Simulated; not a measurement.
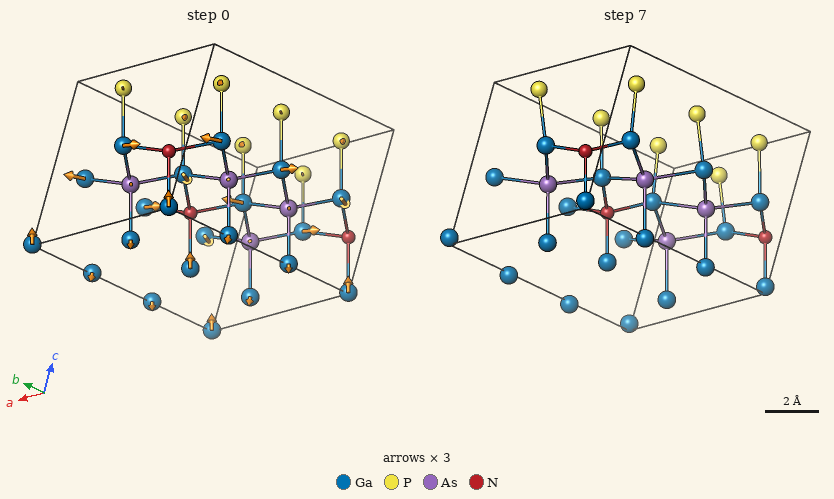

The structure of a crystal of Ga₆As₂P₃N (set up in Cm) before (left) and after (right) a relaxation, at one scale. The orange arrows give the displacements (the part carried along by the change of the cell is left out), magnified 3 times.

The picture is a ball-and-stick view of the conventional cell (2 times the calculation's cell), seen from a free direction. Lengths and directions refer to the drawn axes.

Case: 1 of 3 As sites taken by N, cell and atoms relaxed.

Computed with an electronic-structure code, DFT PBEsol, scalar-relativistic, plane waves, PAW. (plane-wave cutoff 420 eV; k-point mesh 8 × 8 × 6; occupations gaussian; smearing width 0.1 eV; no spin polarisation; cell and atoms relaxed; force threshold 0.015 eV/Å; at most 60 steps)

> Summarise the run.

The run was cut off at its time limit before it had confirmed the relaxation, so the last structure need not be the relaxed one. After 7 geometry steps the energy has fallen by 174 meV per atom. Largest force component: 3 eV/Å at the start, 0.001 eV/Å at the end. Pressure: 2.13 GPa at the start and 0.00 GPa at the end. The largest moves relative to the cell, 0.32 Å, are those of Ga atoms. Largest moves by element: Ga 0.32 Å, P 0.09 Å, As 0.04 Å, N 0.02 Å. The drawn cell changes as follows: a 6.555 → 6.538 Å (−0.3 %), b 11.354 → 11.372 Å (+0.2 %), c 6.588 → 6.518 Å (−1.1 %), β 109.4° → 109.1°; the volume changes by −1.0 %. Near-neighbour distances that change, for instance: Ga–N 2.309 → 1.996 Å, Ga–N 2.309 → 2.025 Å, Ga–N 2.276 → 2.035 Å, As–Ga 2.309 → 2.467 Å. Among the angles between lasting bonds that change: Ga–P–Ga 110.9° → 124.3°, As–Ga–As 110.1° → 99.1°, P–Ga–N 108.9° → 117.7°. The space group stays Cm (No. 8).

A run of the PBEsol cell relaxation behind this (12 atoms in its input) was stopped at its time limit after 21 min of wall time on 2 threads of Arm Neoverse V1, with a peak memory of 1.6 GiB. The command was `dft run input.yaml --threads 2 --pin off --max-ram 5120MiB --backend cpu --events-out ev --progress --plain --runs-dir out`. The host was shared, so the time is rough. The program was a development build.
